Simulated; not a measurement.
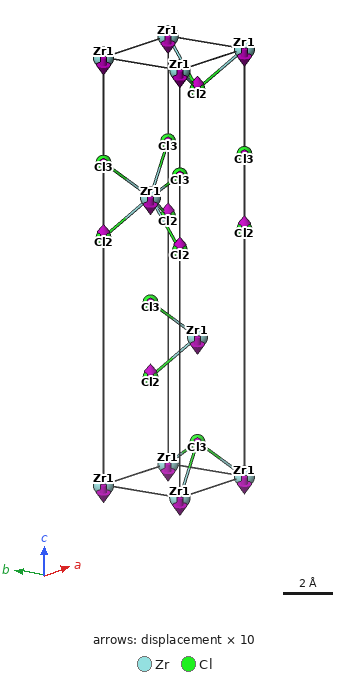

A symmetric starting cell of ZrCl$_{2}$. The purple arrows show how the atoms are displaced (without the part that the change of the cell carries along), magnified 10 times. Besides, the cell is strained by +1.8 % along c and −1.2 % across it (volume −0.7 %). The picture is a ball-and-stick view of the conventional cell (3 times the calculation's cell), seen from a free direction. Lengths and directions refer to the drawn axes.

Method: DFT PBE, scalar-relativistic, plane waves, PAW. Settings: plane-wave cutoff 420 eV; k-point mesh 9 × 9 × 9; occupations gaussian; smearing width 0.02 eV; no spin polarisation.

Describe the displacements and the computed response.

Atoms are displaced by up to 0.08 Å (root mean square over those that move 0.06 Å) relative to the cell: Cl2 0.06 Å along +c, Zr1 0.08 Å along −c. No relaxation follows. The starting cell wasn't computed here and needn't be at equilibrium, so pressure and forces aren't due to the change alone. The pressure is 5.2 GPa (not all of it need come from the change, since the unchanged cell can be under pressure at this level too). The principal stresses (compression positive) are 4.2 GPa along c and 5.7 GPa across it. The largest force is 2.2 eV/Å, on Zr1, along +c. The forces point straight back along the displacements (cosine −1.00). Among the bonded contacts that change: Cl–Zr 2.586 → 2.496 to 2.657 Å. The space group stays R3m (No. 160).

Time and hardware: the PBE single point behind this (3 atoms in its input) took 5.5 s on one thread (processor not recorded). Launch command: `dft run input.yaml --threads 1 --pin off --max-ram 1331MiB --backend cpu --events-out ev --progress --plain --runs-dir out`. The program was a development build.
